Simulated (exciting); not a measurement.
## SnAs: 7 runs along one coordinate

System: SnAs (Fm-3m, 2 atoms in the cell).
Method: Kohn-Sham DFT of a periodic cell, PBEsol, all-electron LAPW+lo, shipped species files, no spin polarisation (exciting sodium).

The 7 runs differ only in the geometry, by an even scaling of the cell at fixed fractional positions. The structure derives from an entry of the Crystallography Open Database.

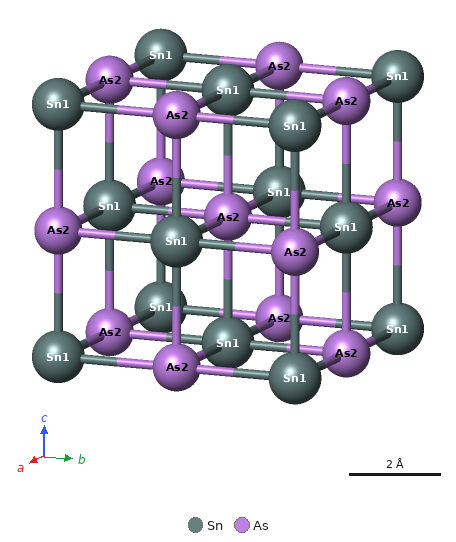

Figure 1. The structure of run 4 (ball-and-stick view of the cell 4 times as large as that of the calculation, set on its symmetry axes, seen slightly off an axis; atoms are numbered from 1 in the order of the input).

**Input of run 4**
```
<input>
  <title>SnAs</title>
  <structure speciespath="./" tshift="false">
    <crystal scale="1">
      <basevect>0.000000000000 5.367767057000 5.367767057000</basevect>
      <basevect>5.367767057000 0.000000000000 5.367767057000</basevect>
      <basevect>5.367767057000 5.367767057000 0.000000000000</basevect>
    </crystal>
    <species speciesfile="Sn.xml" rmt="2.3">
      <atom coord="0.000000000000 0.000000000000 0.000000000000"/>
    </species>
    <species speciesfile="As.xml" rmt="2">
      <atom coord="0.500000000000 0.500000000000 0.500000000000"/>
    </species>
  </structure>
  <groundstate do="fromscratch" ngridk="8 8 8" rgkmax="9" gmaxvr="14" lmaxapw="10" lmaxmat="10" lmaxvr="8" xctype="GGA_PBE_SOL" stype="Fermi Dirac" swidth="0.00183747" nempty="10" ValenceRelativity="iora*" epsengy="1e-05" epspot="1e-05" maxscl="60" tforce="true" outputlevel="normal"/>
</input>
```

Command:
```bash
OMP_NUM_THREADS=1 exciting_smp
```

Lattice vectors (Å) and fractional positions of run 4:
```
   0.000000    2.840500    2.840500
   2.840500    0.000000    2.840500
   2.840500    2.840500    0.000000
Sn  0.000000  0.000000  0.000000
As  0.500000  0.500000  0.500000
```

Run 3 has the same physical settings and fractional positions; its lattice vectors (Å) are:
```
   0.000000    2.821436    2.821436
   2.821436    0.000000    2.821436
   2.821436    2.821436    0.000000
```

**Results, with one run withheld**

```tsv
run	volume per atom (Å³)	free energy per atom, from the lowest run given (meV)
1	21.543	35.08
2	22.002	18.34
3	22.460	?
4	22.918	1.66
5	23.377	0.00
6	23.835	2.30
7	24.294	7.88
```

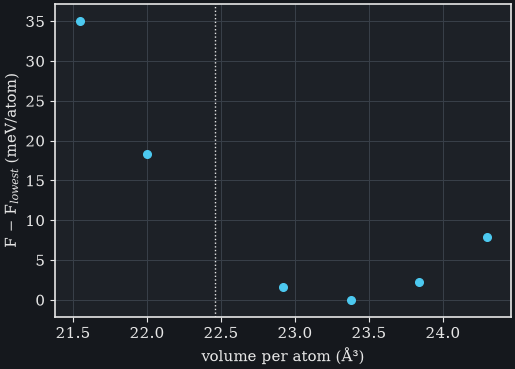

Figure 2. Free energy per atom of the runs given; the dotted line marks run 3.

What should run 3 give?

A cubic polynomial in V^(−2/3) (the Birch–Murnaghan form), fitted to the 6 runs given, misses them by at most 0.07 meV per atom. With x = V^(−2/3) − 0.12379 Å⁻², it reads F = 1.2752 + 1955.9 x + 7.7247e+05 x² + 6.4949e+06 x³ (meV per atom). At run 3 it gives 7.48 meV per atom, and the run itself gives 8.02. The fit has its minimum at 23.323 Å³ per atom, where V d²F/dV² gives 68.5 GPa: the bulk modulus at this level, since symmetry fixes the shape and the positions.

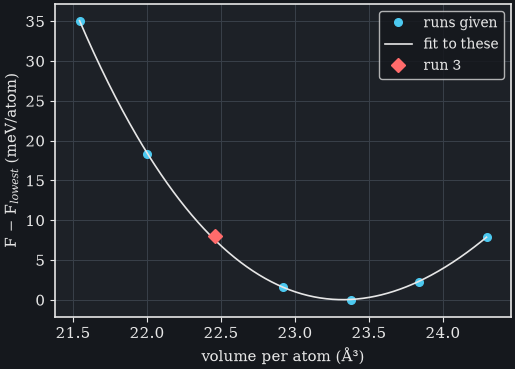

Figure 3. The fit and the withheld run.

**Some lines of the output (run 3)**
```
[...]
 Fermi energy                               :         0.28086759
 DOS at Fermi energy (states/Ha/cell)       :        33.64586896
 Absolute change in total energy   (target) :  0.590955E-04  ( 0.100000E-04)
 Total energy                               :     -8435.86857157
 DOS at Fermi energy (states/Ha/cell)       :        33.64587198
 Absolute change in total energy   (target) :  0.168493E-04  ( 0.100000E-04)
 Total energy                               :     -8435.86857299
 DOS at Fermi energy (states/Ha/cell)       :        33.64587181
 Absolute change in total energy   (target) :  0.142955E-05  ( 0.100000E-04)
 Total energy                               :     -8435.86857248
 DOS at Fermi energy (states/Ha/cell)       :        33.64587134
 Absolute change in total energy   (target) :  0.519312E-06  ( 0.100000E-04)
 Total energy                               :     -8435.86857265
 DOS at Fermi energy (states/Ha/cell)       :        33.64587142
```

Wall time of the runs with 2 atoms in the input: PBEsol single point, 79 s; PBEsol equation of state (6 runs), 65 to 92 s each. They ran on one thread of Intel Xeon 6975P-C (Granite Rapids). This isn't a like-for-like benchmark. The hosts were shared with other jobs.
